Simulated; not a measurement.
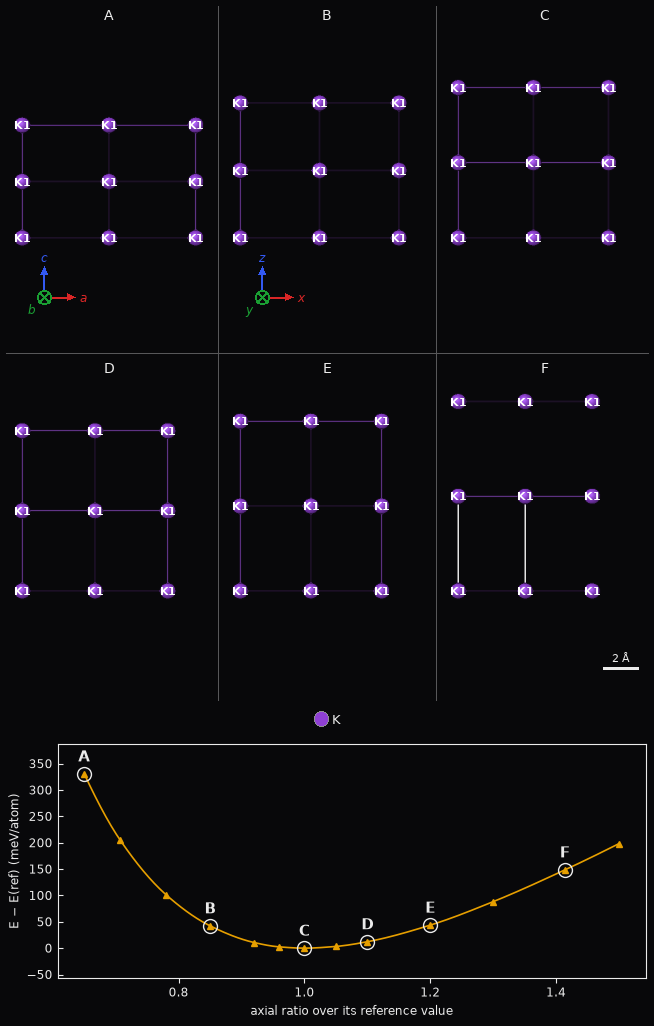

A crystal of K (Pm-3m): the ratio of the cell's length along z to its lengths across, counted as 1 for the reference, is changed at fixed volume (a tetragonal or Bain path), with the atoms kept at their fractional coordinates. x, y and z are the Cartesian axes of the input. The lettered frames are marked on the plot. A ball-and-stick model of the cell of the calculation, repeated 2 × 1 × 2 with one cell outlined, seen along the b axis.

Theory: DFT PBE, scalar-relativistic, plane waves, PAW. Set-up: plane-wave cutoff 420 eV; k-point mesh 12 × 12 × 12; occupations gaussian; smearing width 0.15 eV; no spin polarisation. Energies (free energies at the smearing named) are counted from the cell as listed in its source, which wasn't relaxed.

**Describe the profile.**

Of the computed points the lowest is at the relative ratio 1.00, 0 meV/atom. The end points stand at 331 meV/atom (0.65) and 198 meV/atom (1.50). The distortion takes the space group from Pm-3m to P4/mmm. At the relative ratio 1.50 the cell of the drawing goes a 4.310 → 3.766 Å, b 4.310 → 3.766 Å, c 4.310 → 5.648 Å.

Run times: 13 of the runs behind this (PBE single point) took 5.3 to 13 s of wall time each (median 12 s), on one thread (processor not recorded). The program was a development build.
